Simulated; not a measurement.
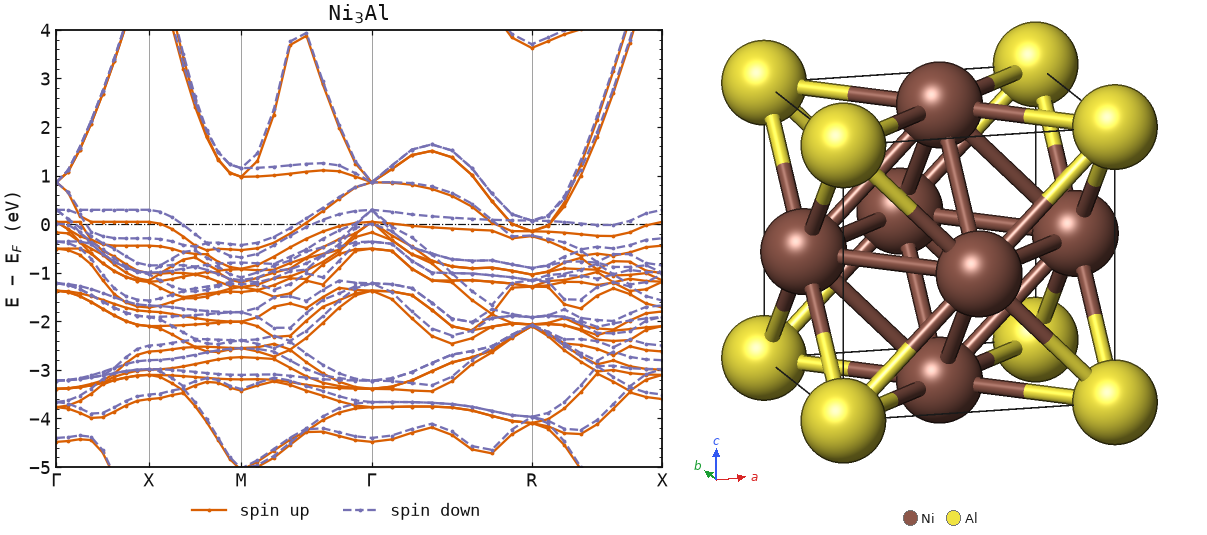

Band structure, beside the structure. Energies are counted from the Fermi level.

System: Ni₃Al, space group Pm-3m, 4 atoms in the cell.

Space group Pm-3m (No. 221). a = 3.523 Å, b = 3.523 Å, c = 3.523 Å, α = 90.00°, β = 90.00°, γ = 90.00°
```json
{"atom": "Ni", "site": "3c", "symmetry": "4/mm.m", "x": "0.5000", "y": "0.5000", "z": "0.0000"}
{"atom": "Al", "site": "1a", "symmetry": "m-3m", "x": "0.0000", "y": "0.0000", "z": "0.0000"}
```

LDA, all-electron LAPW, collinear spin, ferromagnetic start, no spin-orbit coupling, 8×8×8 k mesh, Fermi-Dirac smearing of 0.05 eV.

Q: Is there a gap at the Fermi level?

A: A metal: bands cross the Fermi level along this path.

The run ends ferromagnetic, with 0.50 μB a cell. The magnetic state is the one that this start led to; another may lie lower. The cell is at −8 GPa in this functional. The cell is a database's computed one. Bands are joined in order of energy, so crossings between the computed points show as kinks or gaps.

The LDA band structure behind this (4 atoms in its input) took 32 s of wall time on 4 threads of Arm Neoverse N1, with a peak memory of 0.68 GiB. The host was shared with other jobs. The program was a development build.
